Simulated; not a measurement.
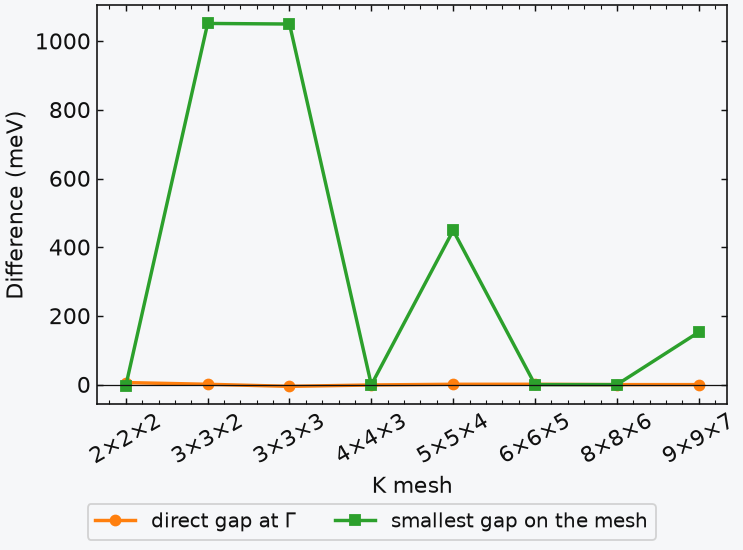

Gaps of PbO, space group P4/nmm (No. 129), 4 atoms in the cell (a = 3.990 Å, c = 5.010 Å (tetragonal axes)) as the k mesh is raised, all else fixed. The plot shows differences from the last run, and for the smallest gap from the finest mesh that holds both band edges. Method: HSE06, built-in PAW, no spin polarisation, no spin-orbit coupling, 420 eV cutoff, Gaussian smearing of 0.05 eV.

**Which k mesh is enough for 10 meV?**

The direct gap at Γ stays within 10 meV of the last run throughout. The smallest gap needs the band edges (Γ and M) on the mesh. The meshes that have them give 1.803 eV (2×2×2), 1.805 eV (4×4×3), 1.806 eV (6×6×5) and 1.806 eV (8×8×6), the last being the best value; the others give 2.857 eV (3×3×2), 2.856 eV (3×3×3), 2.255 eV (5×5×4) and 1.959 eV (9×9×7).

```csv
k mesh,direct gap at Γ (eV),smallest gap on the mesh (eV)
2×2×2,3.297,1.803
3×3×2,3.292,2.857
3×3×3,3.286,2.856
4×4×3,3.290,1.805
5×5×4,3.292,2.255
6×6×5,3.292,1.806
8×8×6,3.291,1.806
9×9×7,3.291,1.959
```

Spin-orbit coupling is left out, which matters for Pb. The PAW data sets were made with another functional.

Timing: 8 timed runs behind this took 31 s to 9.6 min of wall time each (median 91 s), on 2 threads of Intel Xeon at 2.5 GHz (Skylake/Cascade Lake). Launch command: `dft run input.yaml --threads 2 --pin off --max-ram 5632MiB --backend cpu --events-out ev --progress --plain --runs-dir out`. The hosts were shared with other jobs. The program was a development build.
